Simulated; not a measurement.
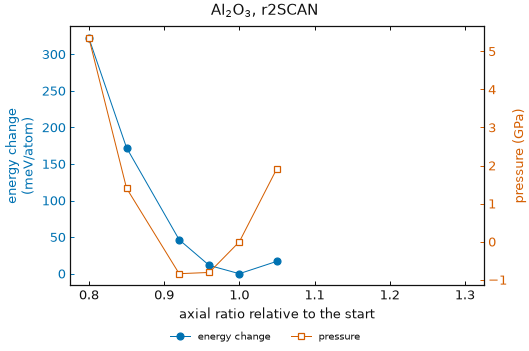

Plotted: energy change and pressure against relative axial ratio for Al₂O₃, space group R3m (No. 160).

Structure:
```yaml
crystal:
  lattice:
    - [1.50139, 0.86683, 5.78003]
    - [-1.50139, 0.86683, 5.78003]
    - [0.00000, -1.73366, 5.78003]
  atoms:
    - { symbol: Al, position: [0.80695, 0.80695, 0.80695] }
    - { symbol: Al, position: [0.30668, 0.30668, 0.30668] }
    - { symbol: O, position: [0.97195, 0.97195, 0.97195] }
    - { symbol: O, position: [0.41787, 0.41787, 0.41787] }
    - { symbol: O, position: [0.19355, 0.19355, 0.19355] }
```

Computed with an electronic-structure code: deformation of a crystal at fixed volume, lengths along the axis scaled against those across it, fractional coordinates fixed, by plane-wave density functional theory with PAW datasets, free energies less that of the undisturbed cell, pressure positive in compression; scalar-relativistic. Level: r2SCAN, no spin polarisation.

- wave cutoff: 500 eV
- k mesh: 12×12×12
- occupations: Gaussian
- smearing width: 0.05 eV
- k shift: (0, 0, 0) (mesh steps)
- start: relaxed
- path: axial
- axis direction: (0, 0, 1) (Cartesian unit vector)

The points at relative axial ratio 1.10, 1.20 and 1.30 are left out of the plot. What values does the calculation give there?

```
axial ratio relative to the start  energy change (meV/atom)  pressure (GPa)
                             1.10                        66             4.7
                             1.20                       253            12.4
                             1.30                       547            22.4
```

Limits of the calculation: the atomic fractions, and in a volume scan the shape, are frozen while scaling, which makes layered, chain and framework solids too stiff.

Run times: 9 of the runs behind this (r2SCAN single point; inputs of 5 atoms) needed 21 to 44 s of wall time each (median 24 s), on one thread of Intel Xeon at 2.7 GHz. Launch command: `dft run input.yaml --threads 1 --pin off --max-ram 2560MiB --backend cpu --events-out ev --progress --plain --runs-dir out`. The hosts were shared, so the times are rough. The program was a development build.
